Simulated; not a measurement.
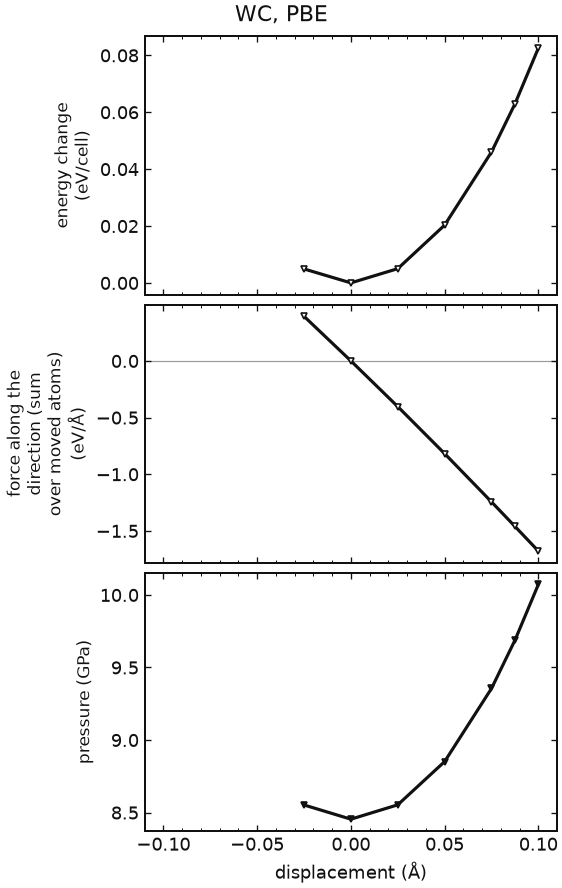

Plotted: energy change, force along the direction (sum over moved atoms) and pressure against displacement for WC, space group P-6m2 (No. 187).

Starting cell:
```
CELL_PARAMETERS angstrom
2.90050 0.00000 0.00000
-1.45025 2.51191 0.00000
0.00000 0.00000 2.82900
ATOMIC_POSITIONS crystal
W 0.00000 0.00000 0.00000
C 0.66667 0.33333 0.50000
```

Calculation: all atoms of one element of a crystal moved along a line, all else fixed, by plane-wave density functional theory with PAW datasets, free energies less that of the undisturbed cell, pressure positive in compression; scalar-relativistic. Level: PBE, no spin polarisation.

| setting | value |
| --- | --- |
| wave cutoff | 420 eV |
| k mesh | 18×18×16 |
| occupations | Gaussian |
| smearing width | 0.15 eV |
| k shift | (0, 0, 0) (mesh steps) |
| start | as given |
| moved element | W |
| direction | (0.7071, 0.7071, 0) (Cartesian unit vector) |

The points at displacement −0.1000 Å, −0.0750 Å and −0.0500 Å are left out of the plot. What values does the calculation give there?

| displacement (Å) | energy change (eV/cell) | force along the direction (sum over moved atoms) (eV/Å) | pressure (GPa) |
| --- | --- | --- | --- |
| −0.1000 | 0.0773 | 1.52 | 9.969 |
| −0.0750 | 0.0438 | 1.16 | 9.317 |
| −0.0500 | 0.0196 | 0.78 | 8.841 |

Caveats: reference crystal is not relaxed.

Cost: 10 of the runs behind this (PBE single point; inputs of 2 atoms) took 7.7 to 55 s of wall time each (median 38 s), on one thread of Arm Neoverse V1. Launch command: `dft run input.yaml --threads 1 --pin off --max-ram 2560MiB --backend cpu --events-out ev --progress --plain --runs-dir out`. The hosts were shared with other jobs. The program was a development build.
